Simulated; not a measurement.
## SnS2: single-point calculation

The run: single-point calculation of SnS2 (P-3m1, 3 atoms in the cell). Method and program: DFT r2SCAN, scalar-relativistic, plane waves, PAW, no spin polarisation.

The structure derives from an entry of the Crystallography Open Database.

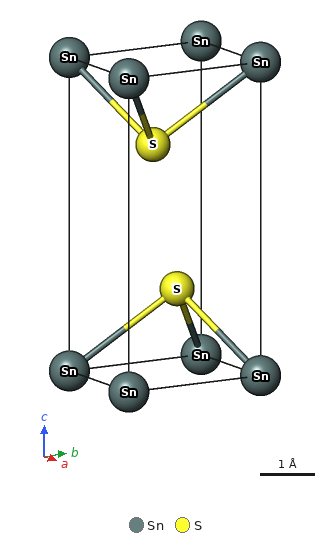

*The structure as given in the input (ball-and-stick view of the cell of the calculation, seen slightly off an axis).*

Near neighbours in the crystal (not all of them lie inside the picture): Sn has 6 S at 2.56 Å; S has 3 Sn at 2.56 Å.

Input
```yaml
crystal:
  lattice:
    - [3.639, 0.0, 0.0]
    - [-1.8195, 3.1514664444, 0.0]
    - [0.0, 0.0, 5.868]
  atoms:
    - { symbol: Sn, position: [0.0, 0.0, 0.0] }
    - { symbol: S, position: [0.3333333333, 0.6666666667, 0.25] }
    - { symbol: S, position: [0.6666666667, 0.3333333333, 0.75] }
basis:
  ecutwfc: 500
kpoints:
  mp_grid: { grid: [6, 6, 4] }
hamiltonian:
  xc: r2scan
scf:
  occupations: { method: gaussian, width: 0.1 }
output:
  forces: true
  stress: true
  eigenvalues: true
```

Hardware: 2 threads of Arm Neoverse V2, 24 GiB of memory available, shared host.

Launched with:
```bash
dft run input.yaml --threads 2 --pin off --max-ram 5120MiB --backend cpu --events-out ev --progress --plain --runs-dir out
```

What the program printed
```
Engine: dft, aarch64-unknown-linux-gnu
Pseudopotentials: kind: paw
Pseudopotential: Sn, paw, valence charge 14, recommended cutoff 500 eV (meta_gga), Sn.paw
Pseudopotential: S, paw, valence charge 6, recommended cutoff 500 eV (meta_gga), S.paw
Functional definition: r2SCAN
  parameter k0 = 0.174
  parameter k1 = 0.065
  parameter a1 = 4.9479
  exchange = r2scan_x(k0 = k0, k1 = k1, a1 = a1)
  correlation = r2scan_c
Crystal: 3 atoms, lattice volume = 67.295 Å³
Basis set: ecut = 500 eV, 1737 PW (Γ), exchange–correlation on 108×108×180 points (64 copies of the dense FFT grid, shifted against one another)
Bands: 17, of which v1, the nominal top of the filled ones, is band 13 counted from 1 (12 counted from 0)
Symmetry: 12 space group operations
Space group: P-3m1 (ITA 164), of the structure as read, at distance tolerance 4.1e-5 Å
k-points: 24 of 144
Non-local potential: Sn, projectors of the file, l = 0: 2, l = 1: 2, l = 2: 2, l = 3: 2
Non-local potential: S, projectors of the file, l = 0: 2, l = 1: 2, l = 2: 2
PAW form: soft (Blöchl's): semilocal exchange-correlation on the pseudo side does not see the compensation charge
PAW frozen core: Sn, regenerated for the run's functional (the file was generated under x = pbe(κ = 0.804, μ = 0.2195149727645171), c = pbe(β = 0.06672455060314922))
PAW frozen core: S, regenerated for the run's functional (the file was generated under x = pbe(κ = 0.804, μ = 0.2195149727645171), c = pbe(β = 0.06672455060314922))
PAW one-centre angular grid: Sn, 590 points (default); XC on 249 of its mesh's 2787 points in the sphere
PAW one-centre angular grid: S, 302 points (default); XC on 160 Gauss nodes
Initial density: superposition of atomic densities (neutral atoms: chi_scale 0, normalization atom), corrected by the library's trained network
Initial wavefunctions: pseudopotential atomic-orbital guess
Functional: x = r2scan, c = r2scan; τ floored in thin density (d = 2e-4 eV/Å³)
SCF iter   1: F=—  HF=-7851.683162 eV  |F-HF|=—  |Δ(HF+E_count)|=         —  Δρ=6.32e-3  dr2=1.70e-2  dr2_τ=1.80e-2  ethr=1.77e-3  ⟨swp⟩=6.2  Hψ=2348  notcnv=0
preconditioner: auto → Resta (q_TF=auto, 2.328 Å⁻¹)  ε∞=2.9  [insulator: Δε(μ)=1.771 eV  Ē_g=16.967 eV  σ=0.100 eV  W_gap=1.00  n_scr=22 (ndim 8)  ℏωp=23.1 eV  f_vac=0.022  D(μ)=0.00/eV (n_scr^D=0)  ε∞_Penn≈2.9]
SCF iter   2: F=—  HF=-7851.713407 eV  |F-HF|=—  |Δ(HF+E_count)|=   3.02e-2  Δρ=3.52e-3  dr2=5.50e-3  dr2_τ=6.55e-5  ethr=6.55e-5  ⟨swp⟩=2.5  Hψ=916  notcnv=0
SCF iter   3: F=—  HF=-7851.713064 eV  |F-HF|=—  |Δ(HF+E_count)|=   3.43e-4  Δρ=5.07e-4  dr2=1.58e-4  dr2_τ=1.46e-5  ethr=2.11e-5  ⟨swp⟩=2.7  Hψ=604  notcnv=0
SCF iter   4: F=—  HF=-7851.713013 eV  |F-HF|=—  |Δ(HF+E_count)|=   5.14e-5  Δρ=1.18e-4  dr2=6.05e-6  dr2_τ=9.00e-7  ethr=6.06e-7  ⟨swp⟩=2.0  Hψ=713  notcnv=0
SCF iter   5: F=—  HF=-7851.713015 eV  |F-HF|=—  |Δ(HF+E_count)|=   2.00e-6  Δρ=3.83e-5  dr2=7.17e-7  dr2_τ=1.95e-8  ethr=2.33e-8  ⟨swp⟩=2.0  Hψ=552  notcnv=0
SCF iter   6: F=-7851.713015 eV  HF=-7851.713015 eV  |F-HF|=2.70e-8  |Δ(HF+E_count)|=   6.62e-7  Δρ=7.40e-6  dr2=6.26e-8  dr2_τ=2.17e-9  ethr=3.85e-10  ⟨swp⟩=7.1  Hψ=2170  notcnv=0
SCF 1 converged in 6 iterations: F = -7851.713015 eV  dr2 = 6.26e-8
  greatest PAW one-centre occupation: 0.993 electrons in one spin orbital (limit 2), on the Sn atom at site 0 (counted from 0), in its partial waves of l = 2
SCF converged after 6 iterations
Free energy (F): -7851.713015 eV
Harris-Foulkes:  -7851.713015 eV  (|F-HF|=2.70e-8)
Internal energy: -7851.713015 eV  (E = F + TS)
E sigma→0 (E₀):  -7851.713015 eV
Fermi energy:    7.292270 eV
--- Per-component energies (eV) ---
  E_band       = -132.494514
  E_kinetic    = 400.744294
  E_local      = -1577.224941  (includes V_loc(G=0)·N_el)
  E_nonlocal   = 26.264204
  E_hartree    = 839.188535
  E_xc         = -556.021175
  E_vxc        = -290.655673  (∫ρ·V_xc dr)
  E_paw        = -5385.521816  (= ΣΔE_a)
  E_vpaw       = -385.105309  (= ΣTr[D̂ρ^β])
  E_aug_tail   = 0.000002  (compensation charges beyond the density's cutoff)
  E_vtau       = 15.098446  (kinetic-family band-sum trace: ∫τ·v_τ [+ j·A + Jᵃ·Aᵃ] dr)
  E_ewald      = -1599.657904
  E_core_change = 0.515786  (= ΣΔE_core)
  E_smearing   = -0.000000  (= −TS)
  E_closure    = 0.000000  (closes the sum)
  Σ components = -7851.713015   (vs F -7851.713015, Δ=0.00e0)
--- Forces (eV/Å), atoms counted from 1 ---
  atom   1  Sn     0.00000000     0.00000000     0.00000000
  atom   2  S      0.00000000     0.00000000    -0.02336283
  atom   3  S      0.00000000    -0.00000000     0.02336283
  max |Σ_I F_I| component: 3.70e-17 eV/Å
--- Stress (GPa, compression-positive) ---
        2.314688       0.000000       0.000000
        0.000000       2.314688      -0.000000
        0.000000      -0.000000       1.667239
  P = ⅓ Tr σ = 2.0989 GPa (20.989 kbar)
--- Band table (eV; the first three rows and the last of 24) ---
  k-point 0: bands = ["-15.2749", "-15.2749", "-15.2193", "-15.1935", "-15.1935", "-8.0470", "-5.9089", "0.6676", "5.7135", "5.7135", "6.0032", "6.0032", "6.4080", "8.8484", "10.5604", "12.2862", "12.2862"]
  k-point 1: bands = ["-15.2749", "-15.2749", "-15.2192", "-15.1935", "-15.1935", "-7.9634", "-6.0974", "1.1683", "5.3986", "5.6599", "5.6599", "6.0819", "6.0819", "9.5074", "10.6116", "12.1444", "12.1444"]
  k-point 2: bands = ["-15.2749", "-15.2749", "-15.2191", "-15.1936", "-15.1936", "-7.8645", "-6.2941", "1.8577", "4.3956", "5.6215", "5.6215", "6.1458", "6.1458", "9.9699", "10.6602", "12.0118", "12.0118"]
  k-point 23: bands = ["-15.3040", "-15.3040", "-15.1938", "-15.1938", "-15.1645", "-5.4400", "-5.4400", "-0.8381", "2.1904", "2.1904", "2.6747", "6.0310", "6.0310", "9.8450", "12.2886", "12.2886", "14.0350"]
```

Summary

```csv
quantity,value
outcome,converged
space group (tolerance 0.01 Å),P-3m1 (164)
electrons treated,26
free energy,−7851.7130 eV
Fermi energy,7.292 eV
gap on the k-point mesh,1.78 eV
pressure,2.10 GPa
largest force (length of the vector),0.023 eV/Å
wall time,2.3 s (CPU time 4.4 s)
peak memory,0.47 GiB
```
